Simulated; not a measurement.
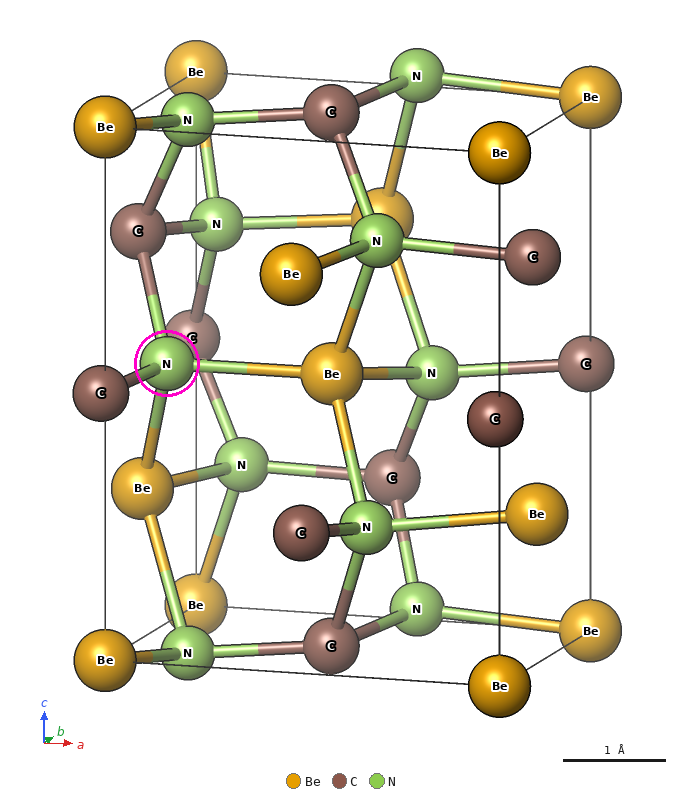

View slightly off an axis, drawn as a ball-and-stick model. The lines enclose the unit cell; boundary atoms appear with their images.

Connected in the drawing: Be–N up to 2.11 Å, C–N up to 1.71 Å (cut-off distances).

The composition is BeCN2.

### How many neighbours does Be have, and of what kind?

Four N in a distorted tetrahedral arrangement at about 1.6 to 1.8 Å.

### One atom is circled. What is it, and what surrounds it?

It is a nitrogen atom, bonded to two Be and two C in a distorted tetrahedral arrangement (about 1.6 Å to Be, 1.4 to 1.5 Å to C).

### Does the bonding give isolated units, chains, sheets or a framework?

The bonds build a three-dimensional framework.

### What is the undistorted parent?

It is a distorted form of a body-centred tetragonal structure, space group I-42d (No. 122) within 0.45 Å: chalcopyrite.

The model was built from a structure listed in the Materials Project. The cell is a frame of a molecular-dynamics run on it. The program was used for an electronic-structure calculation on it.

At this level of theory the cell isn't at rest (force components up to 2.4 eV/Å), so its distances can differ from those at equilibrium, the more so the softer the solid.
